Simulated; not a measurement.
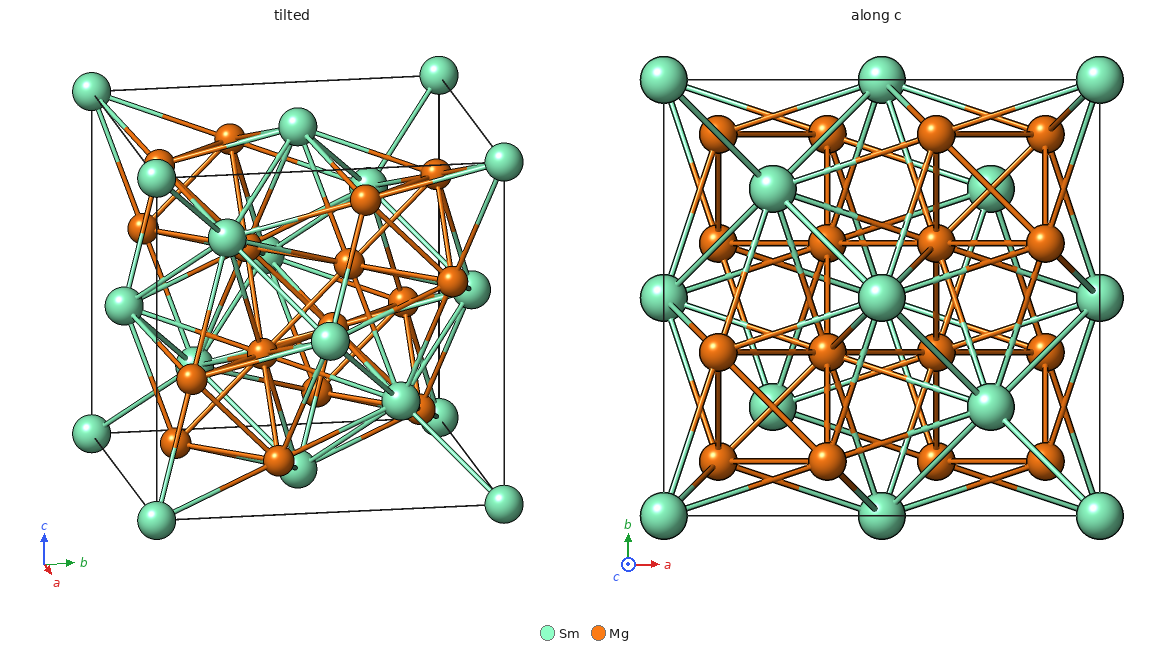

The crystal in a ball-and-stick representation, seen slightly off an axis and along the c axis. The conventional unit cell is drawn as a box. Cell: a = 8.639 Å, b = 8.639 Å, c = 8.639 Å, α = 90.00°, β = 90.00°, γ = 90.00°.

State composition, symmetry and coordination.

The structure is one of SmMg2. The structure has Fd-3m (No. 227) symmetry and a face-centred cubic lattice. Prototype: cubic Laves phase (C15, MgCu₂ type). In the cell are 8 Sm, 16 Mg, which makes 8 formula units. Sm is coordinated by twelve Mg and four Sm (about 3.6 Å to Mg, 3.7 Å to Sm). Mg is linked to six Sm and six Mg (about 3.6 Å to Sm, 3.1 Å to Mg). The bonds build a three-dimensional framework.

The starting point was a structure as deposited in the Crystallography Open Database. Earlier steps of the study may have refined or changed the cell and positions. The program was used for an electronic-structure calculation on it.

Timing: the run behind this (6 atoms in its input) took 26 s (wall time) on 2 threads (processor not recorded). The program was a development build.
